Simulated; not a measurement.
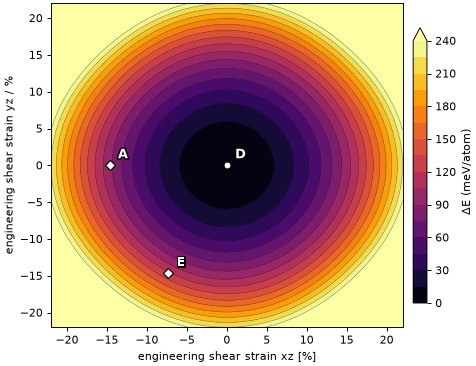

TaRu (Pm-3m, No. 221; 2 atoms in the cell). 
- The energy is mapped over two homogeneous strains (x, y and z along the cube axes).
- First axis: engineering shear strain xz. Second axis: engineering shear strain yz.
- Nothing is relaxed (symmetry fixes all fractional coordinates).
- The grid has 7 × 7 points; 10 points were computed and 39 follow by symmetry.
- Points are written as (first, second).
- Energies: meV/atom, counted from the lowest grid point.
- Computed with an electronic-structure code, DFT PBEsol, scalar-relativistic, plane waves, PAW. Settings: cutoff 420 eV, k-mesh 14×14×14, gaussian smearing 0.15 eV, no spin polarisation.

In the figure: filled contours, one colour for all values above the top of the scale, lettered points. Between grid points the surface is interpolated.

**Is D the lowest point of the computed grid?**

Yes. D, at (0.0 %, 0.0 %), has the lowest energy of the grid.

**Rank the lettered points by energy, lowest first.**

D (0 meV/atom), A (94 meV/atom), E (123 meV/atom).

Cost: the run behind this (2 atoms in its input) needed 6.6 min of wall time on one thread of Arm Neoverse N1. Launch command: `dft run input.yaml --threads 1 --pin off --max-ram 2048MiB --backend cpu --events-out ev --progress --plain --runs-dir out`. The host was shared, so the time is rough. The program was a development build.
